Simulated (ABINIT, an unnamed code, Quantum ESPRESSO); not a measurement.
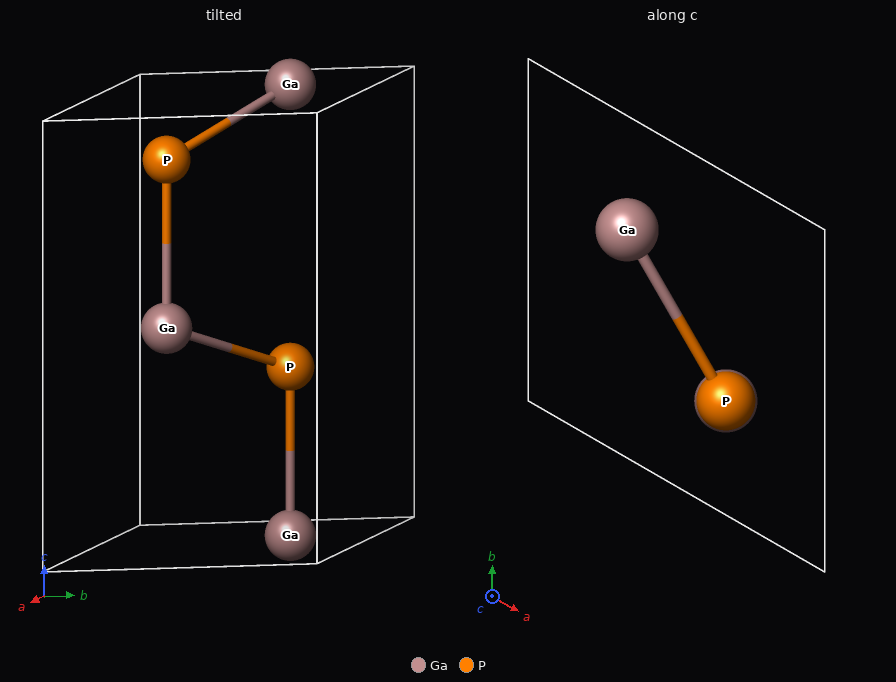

GaP, wurtzite, space group P6₃mc (No. 186), a = 3.842 Å, b = 3.842 Å, c = 6.333 Å, α = 90.00°, β = 90.00°, γ = 120.00° (20.24 Å³/atom). Ball-and-stick drawing of the structure, looking slightly off an axis and along the c axis. One conventional unit cell is framed, with atoms on its boundary repeated. The cell is a structure listed in the Materials Project. Other forms of this composition are known.

The cell was scaled uniformly, at fixed shape and fractional positions, in four programs or potential sets. Alike in all runs: functional PBE; k mesh 8 × 8 × 4 on the run's cell of 4 atoms; occupations fermi-dirac, width 0.05 eV; no spin polarisation; no spin-orbit coupling.

Energies from ABINIT (JTH PAW PBE v2.0):

| volume (Å³/atom) | E − E(lowest point) (meV/atom) |
| --- | --- |
| 19.022 | 46.66 |
| 19.427 | 27.36 |
| 19.831 | 13.58 |
| 20.236 | 4.75 |
| 20.641 | 0.38 |
| 21.046 | 0.00 |
| 21.450 | 3.21 |

> What equilibrium volume and bulk modulus do these points give?

V0 = 20.88 Å³/atom, B0 = 76.5 GPa and B0′ = 4.5. V0 lies 3.2 % above the volume of the cell as given.

The same fit in all programs:

| program | V0 (Å³/atom) | B0 (GPa) | B0′ |
| --- | --- | --- | --- |
| ABINIT (JTH PAW PBE v2.0) | 20.88 | 76.5 | 4.5 |
| unnamed-code LAPW (all-electron) | 20.86 | 76.6 | 4.5 |
| unnamed code (unnamed-code PAW soft_1) | 20.87 | 76.7 | 4.5 |
| Quantum ESPRESSO (SSSP 1.3 efficiency) | ? | ? | ? |

> Estimate the row of Quantum ESPRESSO (SSSP 1.3 efficiency).

V0 = 20.87 Å³/atom, B0 = 76.6 GPa and B0′ = 4.5. The other rows span 20.86 to 20.88 Å³/atom and 76.5 to 76.7 GPa.

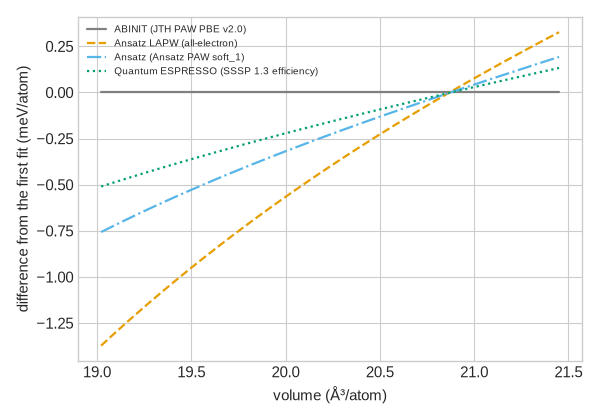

Each fitted curve, counted from its own minimum, less that of ABINIT (JTH PAW PBE v2.0). With one functional throughout, the spread comes from potentials, basis sets and numerical settings; B0′ is uncertain by a few tenths over so narrow a range.

Caveat: the cell was scaled at fixed shape and fractional positions, which overstates the stiffness of a crystal with free parameters, most of all of layers and chains.

Wall-clock times with 4 atoms in the input: PBE equation of state in the unnamed code (2 runs), 30 s to 4.6 min each on 1 to 2 threads. They ran on various Arm Neoverse and Intel Xeon processors. The times give a sense of scale. The hosts were shared, so the times are rough. The unnamed code was a development build. The version of Quantum ESPRESSO was 7.5.
